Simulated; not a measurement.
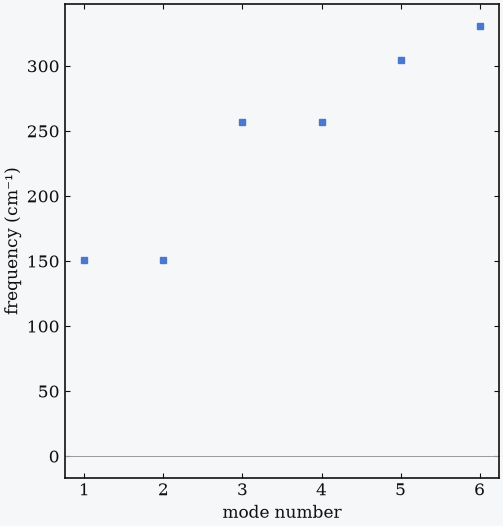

Caption: Zone-centre optical phonon frequencies (the three acoustic modes are left out) for HfS₂, space group P-3m1 (No. 164).

No frequency is imaginary, so the structure is stable to these displacements (zone-boundary modes weren't tested here). The highest mode lies at 331.0 cm⁻¹ (without the field of polar modes). The optical modes lie at 151.2 (×2), 257.1 (×2), 304.5, 331.0 cm⁻¹.

How it was computed, with an electronic-structure code: harmonic phonon frequencies at the zone centre with atoms at rest in the given cell, without the long-range term of polar modes, the three translations left out, imaginary frequencies are negative; plane waves with PAW datasets, Γ-centred k mesh. Level: PBE with D3(BJ), no spin polarisation.

```json
{"setting": "wave cutoff", "value": "420 eV"}
{"setting": "k mesh", "value": "12×12×6"}
{"setting": "occupations", "value": "fixed"}
{"setting": "pressure", "value": "0 GPa"}
{"setting": "phonon method", "value": "linear response"}
```

Structure:
```
CELL_PARAMETERS angstrom
3.60559 0.00000 0.00000
-1.80279 3.12253 0.00000
0.00000 0.00000 5.76899
ATOMIC_POSITIONS crystal
Hf 0.00000 0.00000 0.00000
S 0.66667 0.33333 0.74754
S 0.33333 0.66667 0.25246
```

Time and hardware: the PBE+D3(BJ) phonon run behind this took 2.7 min of wall time on one thread of AMD EPYC 9R45 (Zen 5), with a peak memory of 1.7 GiB. Launch command: `dft run input.yaml --threads 1 --pin off --max-ram 3072MiB --backend cpu --events-out ev --progress --plain --runs-dir out`. The host was shared with other jobs. The program was a development build.
